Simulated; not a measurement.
Ti₂AlN

The calculation's input:

```
crystal:
  lattice:
    - [2.9941084079, 0.0, 0.0]
    - [-1.4970542039, 2.5929739429, 0.0]
    - [0.0, 0.0, 13.6371192433]
  atoms:
    - { symbol: Ti, position: [0.3333333333, 0.6666666667, 0.0852471628] }
    - { symbol: Ti, position: [0.6666666667, 0.3333333333, 0.5852471628] }
    - { symbol: Ti, position: [0.6666666667, 0.3333333333, 0.9147528372] }
    - { symbol: Ti, position: [0.3333333333, 0.6666666667, 0.4147528372] }
    - { symbol: Al, position: [0.3333333333, 0.6666666667, 0.75] }
    - { symbol: Al, position: [0.6666666667, 0.3333333333, 0.25] }
    - { symbol: "N", position: [0.0, 0.0, 0.0] }
    - { symbol: "N", position: [0.0, 0.0, 0.5] }
basis:
  ecutwfc: 420
kpoints:
  mp_grid: { grid: [15, 15, 4] }
  band_path:
    path:
      - [[0.0, 0.0, 0.0], [0.5, 0.0, 0.0], [0.33333333, 0.33333333, 0.0], [0.0, 0.0, 0.0], [0.0, 0.0, 0.5], [0.5, 0.0, 0.5], [0.33333333, 0.33333333, 0.5], [0.0, 0.0, 0.5]]
      - [[0.5, 0.0, 0.5], [0.5, 0.0, 0.0]]
      - [[0.33333333, 0.33333333, 0.5], [0.33333333, 0.33333333, 0.0]]
    npoints: 14
hamiltonian:
  xc: pbe
scf:
  occupations: { method: gaussian, width: 0.1 }
  n_extra_bands: 20
output:
  forces: true
  stress: true
  eigenvalues: true
  populations: true
  dos: { projected: true, de: 0.02, nscf_kmesh: { grid: [23, 23, 6] } }
  bader: true
  write_density: true
  write_potential: true
  elf: true
  volumetric_format: npy
```

Launched as:

```sh
dft run input.yaml --threads 4 --pin off --max-ram 10240MiB --backend cpu --events-out ev --progress --plain --runs-dir out
```

Below, planes, directions and counts refer to the conventional cell (a = 2.99 Å, b = 2.99 Å, c = 13.64 Å, α = 90.00°, β = 90.00°, γ = 120.00°).

Space group P6₃/mmc; a cell that goes back to a database of computed crystals (as listed there, or changed since), not necessarily the ambient phase; computed without spin polarisation.

All numbers below come from DFT PBE, scalar-relativistic, plane waves, PAW.

Core electrons are frozen (PAW), and the valence fields are smoothed inside the atomic spheres.

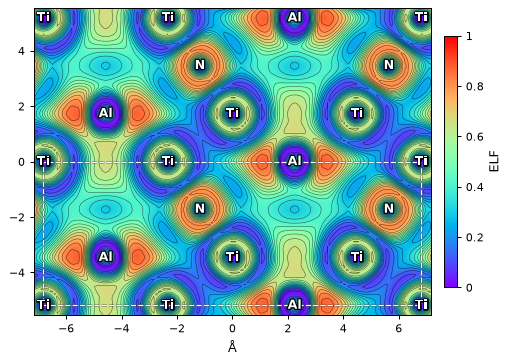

Figure 1. Electron localisation function on the (110) plane of the conventional cell.

Q: Describe what can be read from this map.

A:
- The plane passes through Ti, Al and N nuclei.
- Ti–N (2.08 Å): the ELF peaks at about 0.80 in the valence shell of N, 0.7 Å from its nucleus, and is about 0.20 at the midpoint; no localised pair shows between them.
- Ti–Al (2.83 Å): the ELF is about 0.45 at the midpoint.
- Ti–Ti (2.90 Å): the ELF is about 0.15 at the midpoint: no shared electron pair shows on this line.
- The features right at Ti lie inside the PAW spheres, where the map follows smoothed inner orbitals and isn't to be read closely.

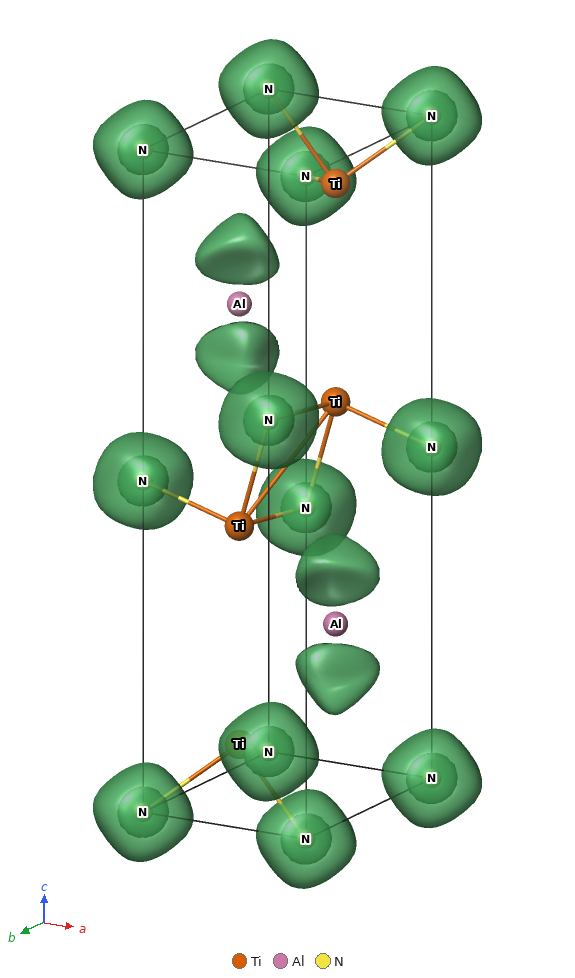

Figure 2. Isosurface of the ELF at 0.7 (green), seen at an oblique angle. Core shells and regions of very low density are left out. Sticks mark near contacts.

Q: What do the ELF domains correspond to?

A: The surface consists of two regions wrapped around N (the valence shell of each) and four pockets between the atoms, centred on no nucleus (multi-centre or interstitial), counted in one cell of 8 atoms. Regions shared between cells count once.

Q: Does the calculation make it a metal, or give it a gap?

A: It has no gap at the Fermi level in this calculation; for some compounds with open d or f shells that is a failure of the functional, or of the magnetic order tried, and not a property.

Q: Which way does charge flow, and how much by Bader's partition?

A: Electrons move from Ti towards Al and N. Bader charges: Ti +1.28, Al −0.74 and N −1.81 e.

Cost: the PBE single point behind this (8 atoms in its input) took 50 s of wall time on 4 threads of Intel Xeon at 2.7 GHz, with a peak memory of 1 GiB. The host was shared, and the program was a development build.
